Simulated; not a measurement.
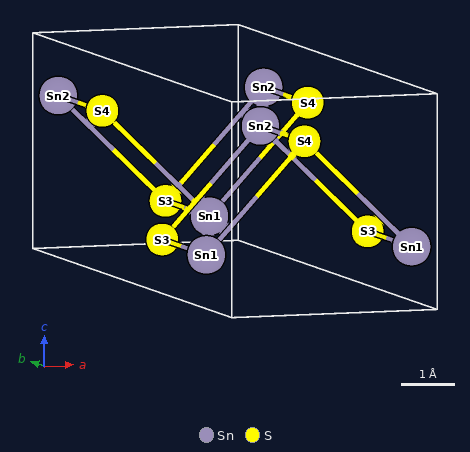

*The structure as given in the input (ball-and-stick view of the cell 2 times as large as that of the calculation, set on its symmetry axes, seen slightly off an axis; atoms are numbered from 1 in the order of the input). An atom can appear more than once, as a periodic image.*

Near neighbours in the periodic cell (some may lie outside the picture): Sn has 5 S at 2.60 to 2.92 Å; S has 5 Sn at 2.60 to 2.92 Å.

# Single-point calculation of SnS

The run: single-point calculation of SnS (Cmcm, 4 atoms in the cell). Method and program: DFT, PBE, plane waves, PAW, no spin polarisation.

The structure derives from an entry of the Crystallography Open Database. Figures and captions count atoms from 1; the log counts them from 0 in places.

**Log**
```
Engine: dft, aarch64-unknown-linux-gnu
Pseudopotentials: kind: paw
Pseudopotential: Sn, paw, valence charge 14, recommended cutoff 420 eV (normal), Sn.paw
Pseudopotential: S, paw, valence charge 6, recommended cutoff 420 eV (normal), S.paw
Functional definition: PBE
  parameter kappa = 0.804
  parameter beta = 0.06672455060314922
  exchange = pbe_x(kappa = kappa, mu = beta*pi^2/3)
  correlation = pbe_c(beta = beta)
Crystal: 4 atoms, lattice volume = 99.452 Å³
Basis set: ecut = 420 eV, 1945 PW (Γ), exchange–correlation on 90×90×60 points (8 copies of the dense FFT grid, shifted against one another)
Bands: 24, of which v1, the nominal top of the filled ones, is band 20 counted from 1 (19 counted from 0)
Symmetry: 1 space group operations
k-points: 112 of 216 (time reversal used)
Non-local potential: Sn, projectors of the file, l = 0: 2, l = 1: 2, l = 2: 2, l = 3: 2
Non-local potential: S, projectors of the file, l = 0: 2, l = 1: 2, l = 2: 2
PAW form: soft (Blöchl's): semilocal exchange-correlation on the pseudo side does not see the compensation charge
PAW one-centre angular grid: Sn, 590 points (default); XC on 64 Gauss nodes
PAW one-centre angular grid: S, 110 points (default); XC on 64 Gauss nodes
Initial density: superposition of atomic densities (neutral atoms: chi_scale 0, normalization atom), corrected by the library's trained network
Initial wavefunctions: pseudopotential atomic-orbital guess
Functional: x = pbe(κ = 0.804, μ = 0.2195149727645171), c = pbe(β = 0.06672455060314922)
SCF iter   1: F=—  HF=-13854.306629 eV  |F-HF|=—  |Δ(HF+E_count)|=         —  Δρ=1.30e-3  dr2=1.48e-3  ethr=1.77e-3  ⟨swp⟩=6.5  Hψ=13093  notcnv=0
preconditioner: auto → Resta (q_TF=auto, 2.344 Å⁻¹)  ε∞=3.1  [insulator: Δε(μ)=0.418 eV  Ē_g=16.153 eV  σ=0.050 eV  W_gap=1.00  n_scr=26 (ndim 8)  ℏωp=23.5 eV  f_vac=0.000  D(μ)=0.00/eV (n_scr^D=0)  ε∞_Penn≈3.1]
SCF iter   2: F=—  HF=-13854.305357 eV  |F-HF|=—  |Δ(HF+E_count)|=   1.27e-3  Δρ=8.93e-4  dr2=5.67e-4  ethr=3.70e-6  ⟨swp⟩=2.0  Hψ=5875  notcnv=0  κ⁻¹=1.0e0(r=1)
SCF iter   3: F=—  HF=-13854.305555 eV  |F-HF|=—  |Δ(HF+E_count)|=   1.97e-4  Δρ=5.25e-4  dr2=1.71e-4  ethr=1.42e-6  ⟨swp⟩=2.2  Hψ=4537  notcnv=0  κ⁻¹=1.9e-1(r=2)
SCF iter   4: F=—  HF=-13854.305717 eV  |F-HF|=—  |Δ(HF+E_count)|=   1.62e-4  Δρ=1.79e-4  dr2=2.29e-5  ethr=4.28e-7  ⟨swp⟩=2.5  Hψ=4318  notcnv=0  κ⁻¹=6.7e-3(r=3)
SCF iter   5: F=—  HF=-13854.305740 eV  |F-HF|=—  |Δ(HF+E_count)|=   2.29e-5  Δρ=4.13e-5  dr2=1.45e-6  ethr=5.74e-8  ⟨swp⟩=2.8  Hψ=4688  notcnv=0  κ⁻¹=9.7e-5(r=4)
SCF iter   6: F=—  HF=-13854.305741 eV  |F-HF|=—  |Δ(HF+E_count)|=   1.05e-6  Δρ=1.45e-5  dr2=1.36e-7  ethr=3.63e-9  ⟨swp⟩=2.9  Hψ=4818  notcnv=0  κ⁻¹=2.0e-5(r=5)
SCF iter   7: F=-13854.305741 eV  HF=-13854.305741 eV  |F-HF|=9.63e-9  |Δ(HF+E_count)|=   1.22e-7  Δρ=6.56e-6  dr2=3.13e-8  ethr=2.50e-10  ⟨swp⟩=5.0  Hψ=9047  notcnv=0
SCF 1 converged in 7 iterations: F = -13854.305741 eV  dr2 = 3.13e-8
  greatest PAW one-centre occupation: 0.992 electrons in one spin orbital (limit 2), on the Sn atom at site 1 (counted from 0), in its partial waves of l = 2
```

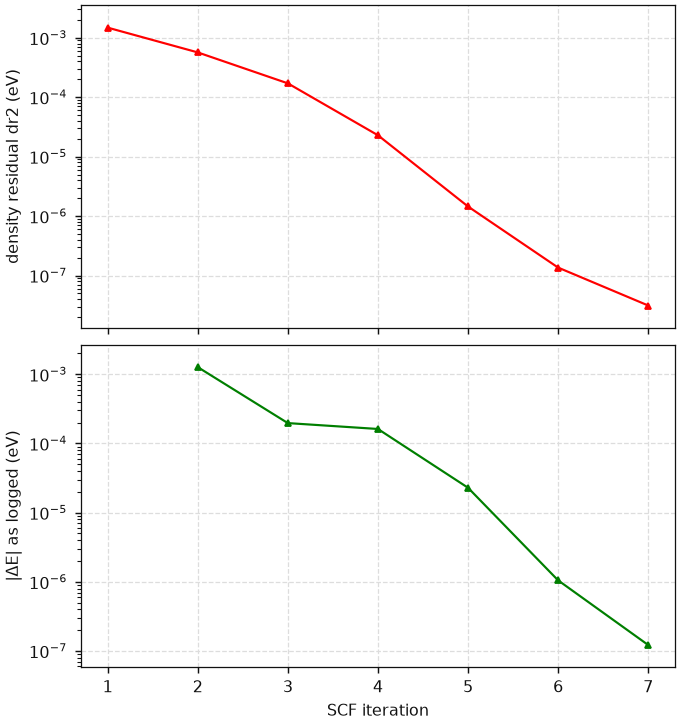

*Convergence of the self-consistent field: density residual dr2 and size of the energy change against the SCF iteration.*

The residual falls at every step.

```
SCF converged after 7 iterations
Stability not checked: this state was not tested for a lower state beside it, because the mixer in use, unlike msr1, does not test its closes by its own steps (another_mixer; see scf.mixing.algorithm and scf.lower_state_search)
Free energy (F): -13854.305741 eV
Harris-Foulkes:  -13854.305741 eV  (|F-HF|=9.63e-9)
Internal energy: -13854.305741 eV  (E = F + TS)
E sigma→0 (E₀):  -13854.305741 eV
Fermi energy:    8.203462 eV
--- Per-component energies (eV) ---
  E_band       = -215.125831
  E_kinetic    = 582.381224
  E_local      = -2199.649878  (includes V_loc(G=0)·N_el)
  E_nonlocal   = -8.470985
  E_hartree    = 1244.107434
  E_xc         = -960.183115
  E_vxc        = -367.243958  (∫ρ·V_xc dr)
  E_paw        = -9467.074945  (= ΣΔE_a)
  E_vpaw       = -710.359238  (= ΣTr[D̂ρ^β])
  E_aug_tail   = 0.000002  (compensation charges beyond the density's cutoff)
  E_ewald      = -3045.415478
  E_smearing   = -0.000000  (= −TS)
  E_closure    = 0.000000  (closes the sum)
  Σ components = -13854.305741   (vs F -13854.305741, Δ=0.00e0)
--- Forces (eV/Å), atoms counted from 1 ---
  atom   1  Sn    -0.00000004     0.00916406    -0.00000002
  atom   2  Sn     0.00000004    -0.00916393    -0.00000007
  atom   3  S     -0.00000004    -0.01211298     0.00000002
  atom   4  S      0.00000002     0.01211292     0.00000000
  max |Σ_I F_I| component: 7.25e-8 eV/Å
--- Stress (GPa, compression-positive) ---
        0.173042       0.000000       0.000000
        0.000000       0.247974      -0.000000
        0.000000      -0.000000       0.142051
  P = ⅓ Tr σ = 0.1877 GPa (1.877 kbar)
```

The run was set up as follows.

**Input**
```yaml
crystal:
  lattice:
    - [2.05551395512, -5.873067402858, 0.0]
    - [2.05551395512, 5.873067402858, 0.0]
    - [0.0, 0.0, 4.119076498859]
  atoms:
    - { symbol: Sn, position: [0.8720973749139, 0.1279026250861, 0.25] }
    - { symbol: Sn, position: [0.1279026250861, 0.8720973749139, 0.75] }
    - { symbol: S, position: [0.6505686704311, 0.3494313295689, 0.25] }
    - { symbol: S, position: [0.3494313295689, 0.6505686704311, 0.75] }
  symmetry: { detect: false }
basis:
  ecutwfc: 420
  ecutrho_ratio: 4
kpoints:
  mp_grid: { grid: [6, 6, 6] }
hamiltonian:
  xc: pbe
scf:
  occupations: { method: gaussian, width: 0.05 }
  lower_state_search: "off"
  mixing: { algorithm: broyden, beta: 0.3 }
output:
  forces: true
  stress: true
```

Launched with:
```bash
dft run input.yaml --threads 4 --pin off --max-ram 8192MiB --backend cpu --events-out ev --progress --plain --runs-dir out
```

**Key numbers**

```json
{"quantity": "outcome", "value": "converged"}
{"quantity": "space group (tolerance 0.01 Å)", "value": "Cmcm (63)"}
{"quantity": "electrons treated", "value": "40"}
{"quantity": "free energy", "value": "−13854.3057 eV"}
{"quantity": "Fermi energy", "value": "8.203 eV"}
{"quantity": "pressure", "value": "0.19 GPa"}
{"quantity": "largest force (length of the vector)", "value": "0.012 eV/Å"}
{"quantity": "hardware", "value": "4 threads of Arm Neoverse V2, 24 GiB of memory available, shared host"}
{"quantity": "wall time", "value": "5.8 s (CPU time 22 s)"}
{"quantity": "peak memory", "value": "0.5 GiB"}
```

**Remarks**

Settings chosen away from the usual ones: scf.lower_state_search = "off", scf.mixing.algorithm = "broyden", scf.mixing.beta = 0.3, crystal.symmetry = {"detect": false}.
